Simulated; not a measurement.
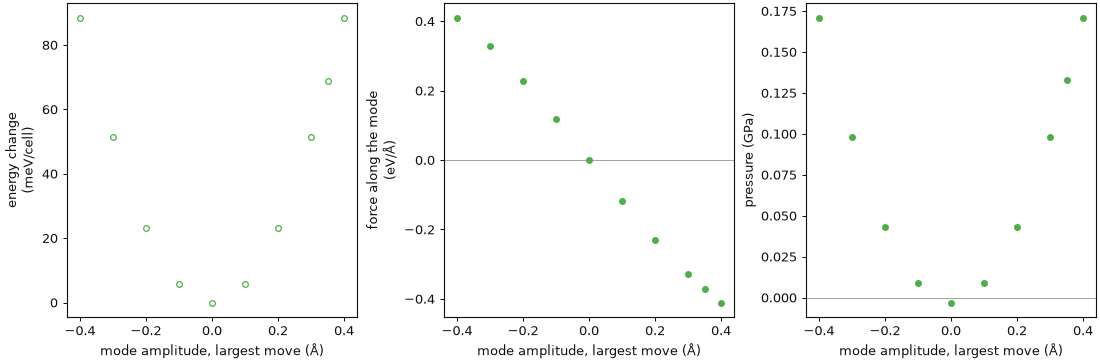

The picture above shows the energy change, force along the mode and pressure against mode amplitude for Te₂Mo, space group P-6m2 (No. 187).

Structure:
```
CELL_PARAMETERS angstrom
3.47100 0.00000 0.00000
-1.73550 3.00597 0.00000
0.00000 0.00000 30.20654
ATOMIC_POSITIONS crystal
Te 0.00000 0.00000 0.94052
Te 0.33333 0.66667 0.71289
Te 0.33333 0.66667 0.16825
Te 0.33333 0.66667 0.83175
Te 0.33333 0.66667 0.28711
Te 0.00000 0.00000 0.05948
Mo 0.00000 0.00000 0.77222
Mo 0.00000 0.00000 0.22778
Mo 0.33333 0.66667 0.00000
```

Displacement pattern for amplitude 1 (x, y, z for each atom, in the order of the cell):
| atom | x | y | z |
| --- | --- | --- | --- |
| Te1 | 1.00 | 0.00 | 0.00 |
| Te2 | −0.52 | 0.00 | 0.00 |
| Te3 | −0.48 | 0.00 | 0.00 |
| Te4 | −0.48 | 0.00 | 0.00 |
| Te5 | −0.52 | 0.00 | 0.00 |
| Te6 | 1.00 | 0.00 | 0.00 |
| Mo7 | −0.50 | 0.00 | 0.00 |
| Mo8 | −0.50 | 0.00 | 0.00 |
| Mo9 | 0.99 | 0.00 | 0.00 |

How it was computed, with an electronic-structure code: a normal mode of the cell frozen into a crystal at growing amplitude, by plane-wave density functional theory with PAW datasets, free energies less that of the undisturbed cell, pressure positive in compression; scalar-relativistic. Level: LDA, no spin polarisation.

| setting | value |
| --- | --- |
| wave cutoff | 420 eV |
| k mesh | 12×12×1 |
| occupations | Gaussian |
| smearing width | 0.05 eV |
| k shift | (0, 0, 0) (mesh steps) |
| start | relaxed |

The points at mode amplitude −0.3, −0.1, 0.2 and 0.4 follow from computed ones by symmetry.

**Is the given structure stable along this path?**

Yes: the energy rises on both sides of the starting structure, which is therefore a minimum along this path.

**Read off the course of the force along the mode.**

It falls from 0.4104 eV/Å at mode amplitude −0.40 Å to −0.4104 eV/Å at 0.40 Å, and changes sign near 0.00 Å.

Timing: 6 of the runs behind this (LDA single point; inputs of 9 atoms) needed 45 to 58 s of wall time each (median 48 s), on 2 threads of Arm Neoverse V1 or Intel Xeon 6975P-C (Granite Rapids). Launch command: `dft run input.yaml --threads 2 --pin off --max-ram 5120MiB --backend cpu --events-out ev --progress --plain --runs-dir out`. The hosts were shared, so the times are rough. The program was a development build.
